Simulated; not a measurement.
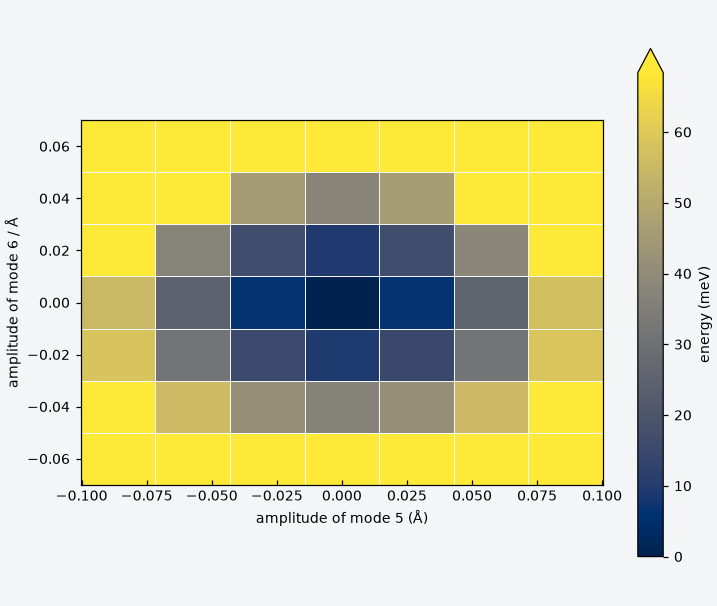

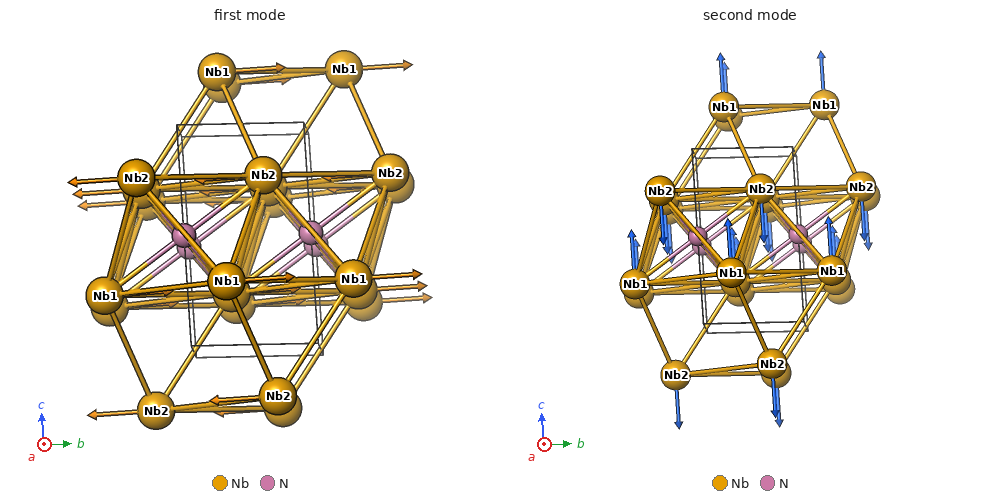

Energy landscape of Nb2N (P-3m1, No. 164; 3 atoms in the cell). The energy is mapped over two normal modes frozen in (zone-centre modes of the 3-atom cell of this scan). First axis: amplitude of mode 5 (153 cm⁻¹), largest displacement. Second axis: amplitude of mode 6 (261 cm⁻¹), largest displacement. Nothing is relaxed (the cell and all other modes fixed). Grid: 7 × 7 points. Points are written as (first, second). Energies: meV per cell, counted from the lowest grid point. Computed with DFT PBE, scalar-relativistic, plane waves, PAW. Settings: cutoff 520 eV, k-mesh 15×15×8 in the order of the run's cell vectors, gaussian smearing 0.15 eV, no spin polarisation.

The picture shows one coloured cell a grid point, one colour for all values above the top of the scale. The second picture is the structure at the lowest point

### Summarise what can be read from the map.

The lowest grid point is at (0.000 Å, 0.00 Å). It is the only kind of minimum in the scanned range. The highest grid point, (0.086 Å, 0.06 Å), lies 165 meV above the lowest.

Grid values (meV):

```csv
"second ↓, first →",−0.086,−0.057,−0.029,0.000,0.029,0.057,0.086
0.06,159,119,94,85,94,120,165
0.04,105,68,45,37,45,69,110
0.02,70,37,17,9,17,38,74
0.00,55,25,6,0,7,26,57
−0.02,58,31,15,9,15,31,59
−0.04,79,55,41,36,41,55,79
−0.06,118,97,84,80,84,97,118
```

Each point was launched as `dft run input.yaml --threads 2 --pin off --max-ram 4096MiB --backend cpu --events-out ev --progress --plain --runs-dir out`. Time for the 49 points that were run: 20 min on 2 threads of Arm Neoverse N1, with other jobs on the host.

PAW datasets: the set soft_1.
